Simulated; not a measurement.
System: a (100) slab cut from Hf (Im-3m), of composition Hf16H2O (not the bulk's), ended by Hf planes, 19 atoms in the cell. Starting structure of the relaxation:

```cif
data_structure
_symmetry_space_group_name_H-M 'P 1'
_symmetry_Int_Tables_number 1
_cell_length_a 7.0094
_cell_length_b 7.0094
_cell_length_c 23.2571
_cell_angle_alpha 90.000
_cell_angle_beta 90.000
_cell_angle_gamma 90.000
_cell_volume 1142.67
loop_
_atom_site_label
_atom_site_type_symbol
_atom_site_fract_x
_atom_site_fract_y
_atom_site_fract_z
_atom_site_occupancy
Hf1 Hf 0.25000 0.75000 0.34398 1
Hf2 Hf 0.25000 0.25000 0.34398 1
Hf3 Hf 0.75000 0.75000 0.34398 1
Hf4 Hf 0.75000 0.25000 0.34398 1
Hf5 Hf 0.50000 0.50000 0.41933 1
Hf6 Hf 0.50000 0.00000 0.41933 1
Hf7 Hf 0.00000 0.50000 0.41933 1
Hf8 Hf 0.00000 0.00000 0.41933 1
Hf9 Hf 0.75000 0.25000 0.49500 1
Hf10 Hf 0.75000 0.75000 0.49500 1
Hf11 Hf 0.25000 0.25000 0.49500 1
Hf12 Hf 0.25000 0.75000 0.49500 1
Hf13 Hf 0.00000 0.00000 0.56772 1
Hf14 Hf 0.00000 0.50000 0.56772 1
Hf15 Hf 0.50000 0.00000 0.56772 1
Hf16 Hf 0.50000 0.50000 0.56772 1
O1 O 0.00000 0.25000 0.68381 1
H1 H 0.85968 0.26631 0.68381 1
H2 H 0.05095 0.38178 0.68381 1
```

DFT PBE+D3(BJ), scalar-relativistic, plane waves, PAW, no spin polarisation, 3×3×1 k mesh, 420 eV cutoff, Gaussian smearing of 0.1 eV.

What does the potential across the slab give for the work function?

The work function is 3.20 eV at the right face and 3.38 eV at the left. The vacuum levels differ by 0.18 eV, so the slab carries a dipole along its normal. The outermost atoms are 7.9 Å apart, which leaves 15.4 Å of vacuum in a cell 23.3 Å high.

Spin-orbit coupling is left out, which matters for Hf.

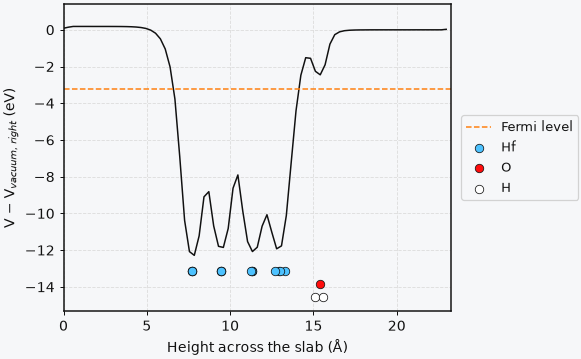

Plane-averaged electrostatic potential energy of an electron across the slab; circles at the bottom mark the heights of the atoms (positions after relaxation).

Run time: the PBE+D3(BJ) relaxation behind this (19 atoms in its input) took 3.9 min on 4 threads of AMD EPYC 9R45 (Zen 5), with a peak memory of 5.3 GiB. Command: `dft run input.yaml --threads 4 --pin off --max-ram 12288MiB --backend cpu --events-out ev --progress --plain --runs-dir out`. The host was shared, so the time is rough. The program was a development build.
